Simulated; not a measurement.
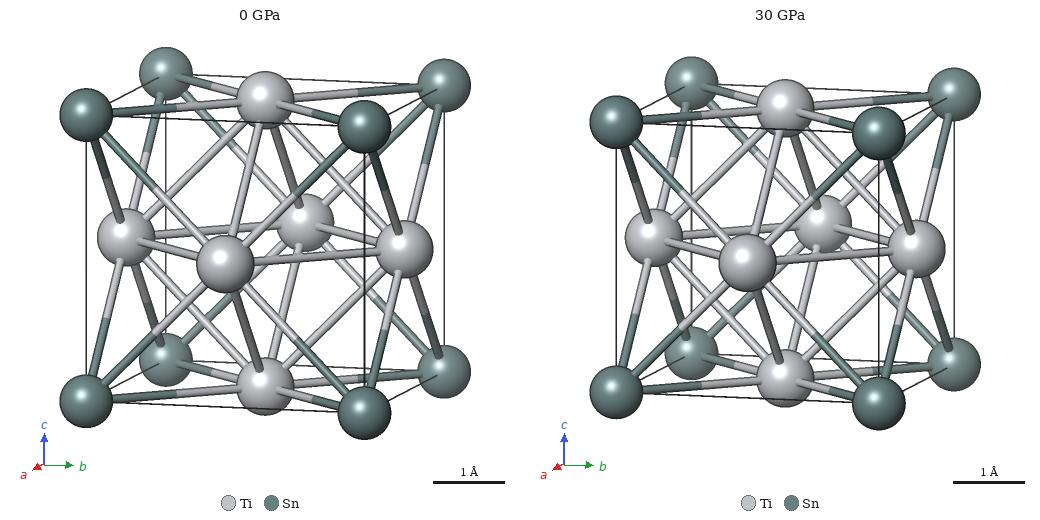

Ti₃Sn, Cu₃Au (L1₂) type, space group Pm-3m (No. 221), relaxed (cell and atoms) under a series of hydrostatic pressures; the conventional cell is drawn at the lowest and the highest, to one scale (sticks follow a distance rule). The start was a structure listed in the Materials Project. Other forms of this composition are known.

Alike in all runs: unnamed code; functional PBEsol; potentials built-in PAW; cutoff 420 eV; k mesh 7 × 7 × 7 on the run's cell of 4 atoms; occupations fermi-dirac, width 0.05 eV; no spin polarisation; no spin-orbit coupling.

| pressure (GPa) | volume (Å³/atom) | a (Å) |
| --- | --- | --- |
| 0.0 | 17.395 | 4.113 |
| 2.0 | 17.129 | 4.092 |
| 5.0 | 16.753 | 4.062 |
| 10.0 | ? | ? |
| 20.0 | 15.321 | 3.943 |
| 30.0 | 14.615 | 3.881 |

Question: Fit a third-order Birch-Murnaghan equation to the rows given and use it to fill in the volume that is left out.

Answer: The fit gives V0 = 17.40 Å³/atom, B0 = 124 GPa and B0′ = 3.8, which puts the volume at 10.0 GPa at 16.21 Å³/atom. The run gave volume 16.209 Å³/atom; a 4.017 Å.

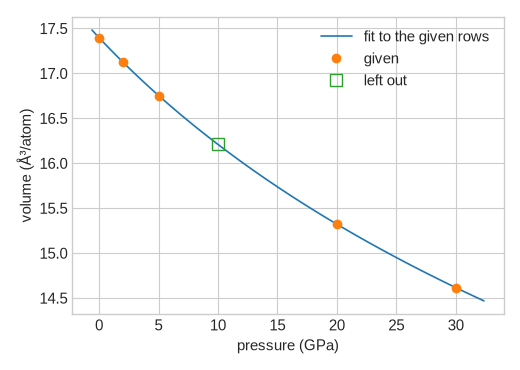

Volume against pressure, with the fit. The structure was kept in its own symmetry, so a change to another phase within this range wouldn't be seen.

Caveat: the plane-wave basis is chosen anew once the cell has moved, so the energies of steps on either side of that aren't comparable.

Run times: 6 timed runs behind this (PBEsol cell relaxation; inputs of 4 atoms) took 4.7 to 5.7 s of wall time each (median 5 s), on 2 threads of Intel Xeon 6975P-C (Granite Rapids). Launch command: `dft run input.yaml --threads 2 --pin off --max-ram 5632MiB --backend cpu --events-out ev --progress --plain --runs-dir out`. The hosts were shared, so the times are rough. The program was a development build.
